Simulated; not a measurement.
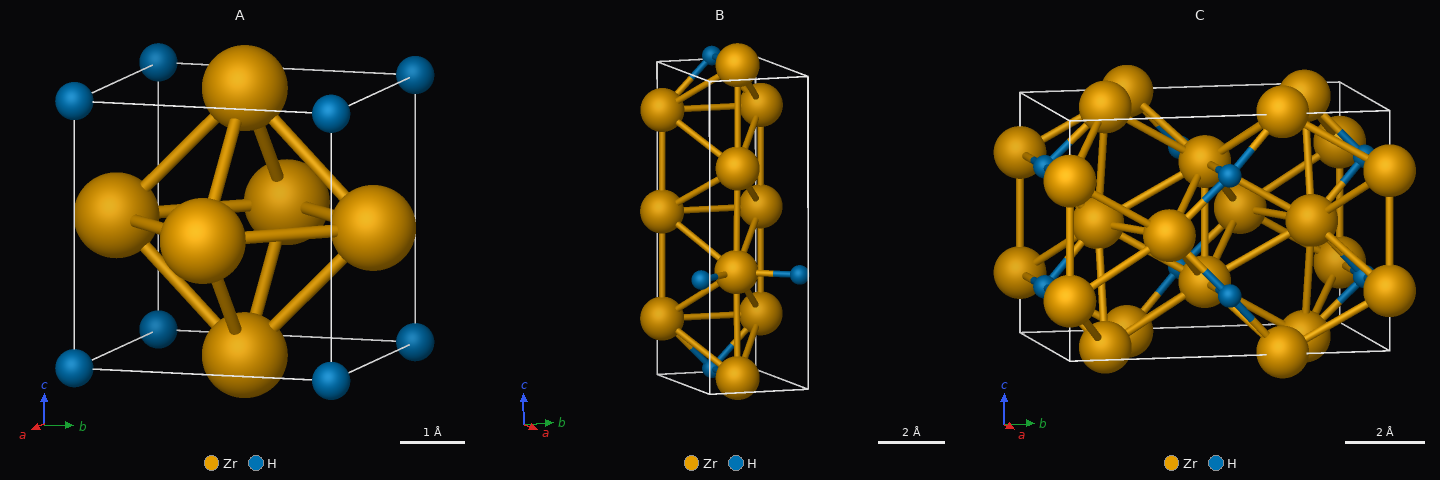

Three structures of Zr₃H, each relaxed to rest (conventional cells in solid outline, small ones repeated, each panel with its own scale). Method: DFT PBE, scalar-relativistic, plane waves, PAW, without spin polarisation.

> Give the type and space group of each panel.

A: Cu₃Au (L1₂) type, Pm-3m; B: 8 atoms a cell on a primitive monoclinic lattice, Pm; C: 16 atoms a cell on a body-centred orthorhombic lattice, Ibam.

> Rank them by energy, lowest first.

B, then C (+28 meV/atom) and A (+812 meV/atom), energies at zero smearing.

> Collect the results in a table.

| panel | structure | E − E(lowest) (meV/atom) | volume (Å³/atom) | gap (eV) |
| --- | --- | --- | --- | --- |
| B | Pm | 0 | 18.1 | metal |
| C | Ibam | 28 | 18.0 | metal |
| A | Pm-3m | 812 | 19.1 | metal |

Some of these may be structure types tried for this composition rather than known phases, and the most stable form need not be among them. Gaps are taken on the k-mesh, the band path or extra points of each run.

Cost: 3 timed runs behind this (PBE cell relaxation; inputs of 4 to 8 atoms) took 15 s to 5.1 min of wall time each, on 1 to 2 threads of Intel Xeon 6975P-C (Granite Rapids) or Intel Xeon Platinum 8375C (Ice Lake). The hosts were shared with other jobs. The program was a development build.
